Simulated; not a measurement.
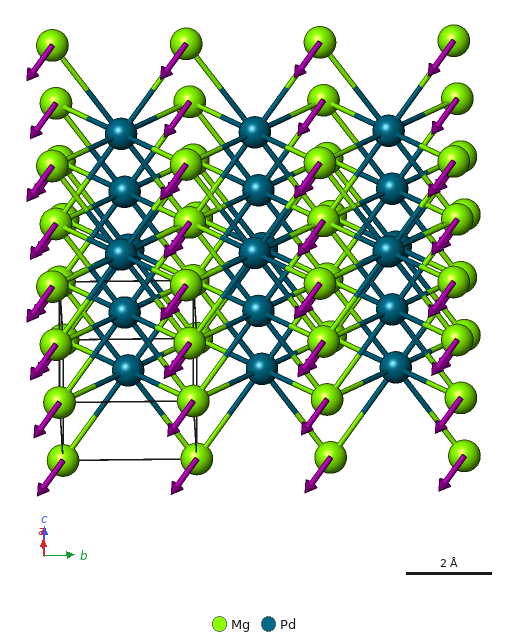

Crystalline MgPd (Pm-3m): the whole Mg sublattice is shifted rigidly, towards the nearest copy of atom 2 (Pd) at 2.737 Å, all else fixed. The picture shows the reference cell. The purple arrows give the direction of positive displacement. A ball-and-stick model of the cell of the calculation, repeated 3 × 3 × 2 with one cell outlined, seen from a free direction.

Computed with DFT PBEsol, scalar-relativistic, plane waves, PAW. (plane-wave cutoff 420 eV; k-point mesh 16 × 16 × 16; occupations gaussian; smearing width 0.15 eV; no spin polarisation). Energies (free energies at the smearing named) are counted from the cell as listed in its source, which wasn't relaxed.

Input
```yaml
crystal:
  lattice:
    - [3.16, 0.0, 0.0]
    - [0.0, 3.16, 0.0]
    - [0.0, 0.0, 3.16]
  atoms:
    - { symbol: Mg, position: [0.0, 0.0, 0.0] }
    - { symbol: Pd, position: [0.5, 0.5, 0.5] }
basis:
  ecutwfc: 420
kpoints:
  mp_grid: { grid: [16, 16, 16] }
hamiltonian:
  xc: pbesol
scf:
  occupations: { method: gaussian, width: 0.15 }
output:
  forces: true
  stress: true
  eigenvalues: true
  write_density: true
  write_potential: true
  elf: true
  volumetric_format: npy
```

Launched with:
```bash
dft run input.yaml --threads 1 --pin off --max-ram 2560MiB --backend cpu --events-out ev --progress --plain --runs-dir out
```

Question: Give the energy at each point (the displacement: −0.1000, −0.0750, −0.0500, −0.0250, 0.0000, 0.0125, 0.0250, 0.0375, 0.0500, 0.0625, 0.0750, 0.0875, 0.1000 Å).

Answer:
```csv
displacement (Å),E − E(ref) (meV/cell)
−0.1000,21.2
−0.0750,11.9
−0.0500,5.3
−0.0250,1.3
0.0000,0.0
0.0125,0.3
0.0250,1.3
0.0375,3.0
0.0500,5.3
0.0625,8.2
0.0750,11.9
0.0875,16.2
0.1000,21.2
```

Points that are alike by symmetry were computed once.

Of the computed points the lowest is at the displacement 0.00 Å, 0.0 meV/cell. At the ends of the scan the energy is 21.2 meV/cell (−0.10 Å) and 21.2 meV/cell (0.10 Å). The curvature at zero is about 4.2 eV/Å² per cell. The well is symmetric. At the highest point the shortest interatomic distance is 2.64 Å, against 2.74 Å in the reference. The distortion takes the space group from Pm-3m to R3m.

The computed profile (hollow markers are points alike by symmetry):

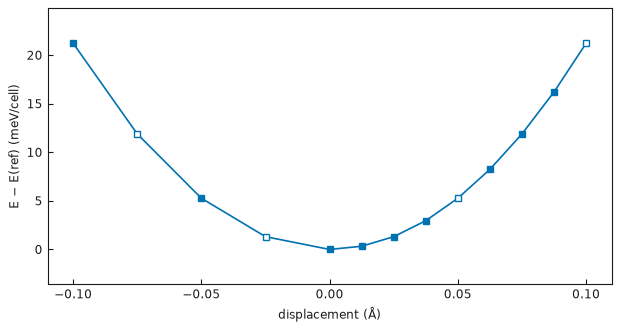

Timing: 9 of the runs behind this (PBEsol single point; inputs of 2 atoms) took 6.7 to 15 s of wall time each (median 15 s), on one thread of Arm Neoverse V1 or Arm Neoverse V2. The hosts were shared with other jobs. The program was a development build.
